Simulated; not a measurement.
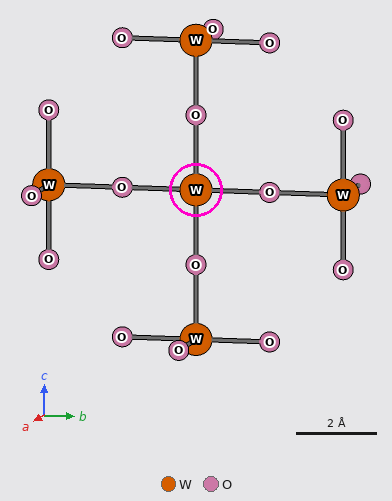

Perfect WO3. The picture is a ball-and-stick view of the atoms within 5.4 Å of one point, in a slice 3.4 Å thick across the line of sight, seen slightly off an axis.

Theory: DFT PBE, scalar-relativistic, plane waves, PAW. Settings: plane-wave cutoff 420 eV; k-point mesh 2 × 2 × 2; occupations gaussian; smearing width 0.01 eV; collinear spin. The cell is small and the k-mesh coarse, so the numbers are rough. The axes drawn are those of the host's conventional cell.

A tungsten atom is replaced by copper at the ringed place, in charge state 0. The supercell has 32 sites, and the atoms are relaxed at the host's cell.

Q: Predict the relaxed surroundings of the defect.

A: In the host the W atom has 6 O at 1.91 Å; the Cu atom ends with 6 O at 1.93 to 1.97 Å. Of the host's atoms, a tungsten atom moves furthest from its site, by 0.12 Å. Relaxing the atoms from the host's sites lowers the energy by 0.66 eV. At a tolerance of 0.02 Å the relaxed supercell has space group I4/mmm.

The relaxed defect, seen from the same direction:

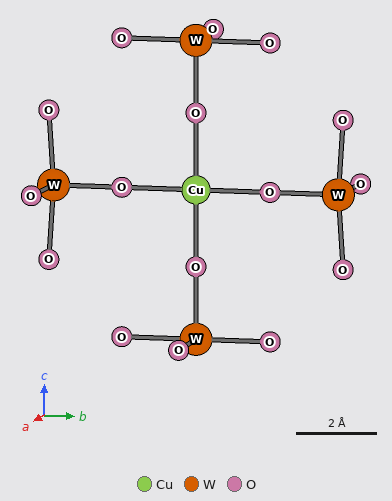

Wall time of the runs with 32 atoms in the input, where recorded: PBE single point, 3.8 s; PBE relaxation, 3.7 min. They ran on 4 threads of Arm Neoverse V2. Each time covers all that its run computed. The machines were shared, and the program was a development build.
